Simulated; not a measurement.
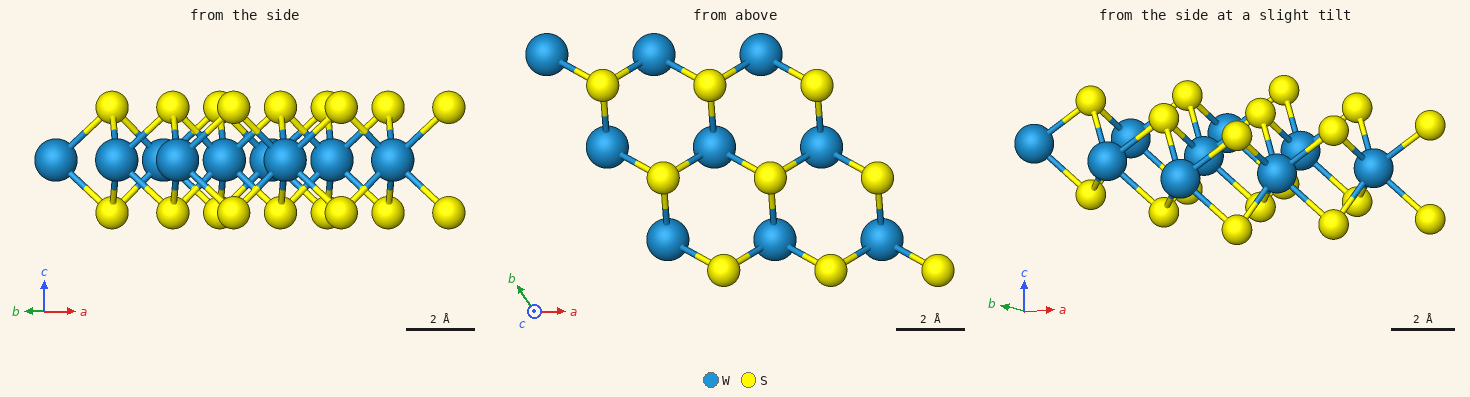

A ball-and-stick picture of a periodic sheet, seen from the side, from above and from the side at a slight tilt. The surface normal points up in side views; the vacuum is left out. 3×3 cells are drawn in the plane, with atoms at the edges repeated.

The cell holds 1 W, 2 S.

### Which species face the vacuum on either side?

The top face ends in S, the bottom face in S. The two faces are alike.

### What is the slab's thickness, atom centre to atom centre?

About 3.1 Å from the lowest to the highest atom.

### Go down through the slab and list the planes.

Three planes: S / W / S.

### What bonds hold it together?

W is coordinated by six S in a trigonal prismatic arrangement at about 2.4 to 2.5 Å. The coordination shell of S holds three W in a trigonal pyramidal arrangement at about 2.4 to 2.5 Å. Some metal-metal contacts may not be counted. The contacts within bonding distance build WS2 layers parallel to the surface.

The initial geometry was a structure listed in the Materials Project. The cell was then strained or its atoms displaced on purpose. It was the input of a calculation with the program.

Cost: the r2SCAN single point behind this (3 atoms in its input) took 1.9 min of wall time on one thread of Intel Xeon at 2.5 GHz (Skylake/Cascade Lake), with a peak memory of 0.88 GiB. The host was shared, so the time is rough. The program was a development build.
